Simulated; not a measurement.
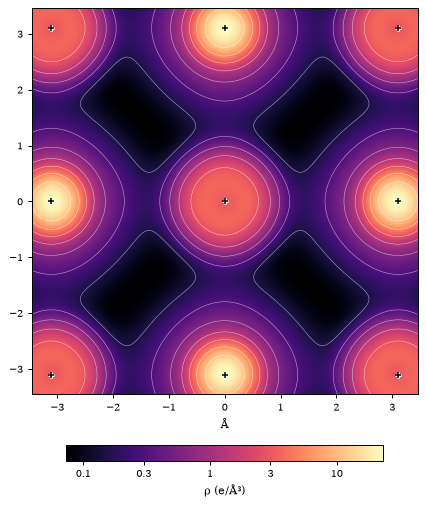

The valence charge density (pseudo) on a plane through atoms (crosses mark nuclei in the plane).

These are results of an electronic-structure code, DFT r2SCAN, scalar-relativistic, plane waves, PAW, not measurements.

Candidates:
A. KF, a = 3.78 Å, b = 3.78 Å, c = 5.61 Å, α = 90.00°, β = 90.00°, γ = 90.00°. Space group I4/mmm; changed on purpose from its base cell (strain +0.000 along x and y, +0.050 along z, atoms carried along).
B. YSb, a = 6.21 Å, b = 6.21 Å, c = 6.21 Å, α = 90.00°, β = 90.00°, γ = 90.00°. Space group Fm-3m.
C. ZrH, a = 4.59 Å, b = 4.59 Å, c = 4.95 Å, α = 90.00°, β = 90.00°, γ = 90.00°. Space group C2; changed on purpose from its base cell (atom 3 (H) moved by (-0.300, +0.000) A along [1 1 0] and z); not relaxed (largest force 1.5 eV/Å); computed pressure about 2 GPa in this cell.

Question: Which candidate gave the map?

Answer: Candidate B: YSb on the (100) plane of the conventional cell, which holds Y and Sb. Y–Sb (3.10 Å): ρ is about 0.22 e/Å³ halfway.

Wall-clock times: r2SCAN single point (2 runs, 2 to 4 atoms), 5.1 s to 1.8 min each; r2SCAN cell relaxation (2 atoms), 1.7 min. They ran on one thread of various Arm Neoverse and Intel Xeon processors. The times give a sense of scale, and aren't a controlled comparison. The hosts were shared, and the program was a development build.
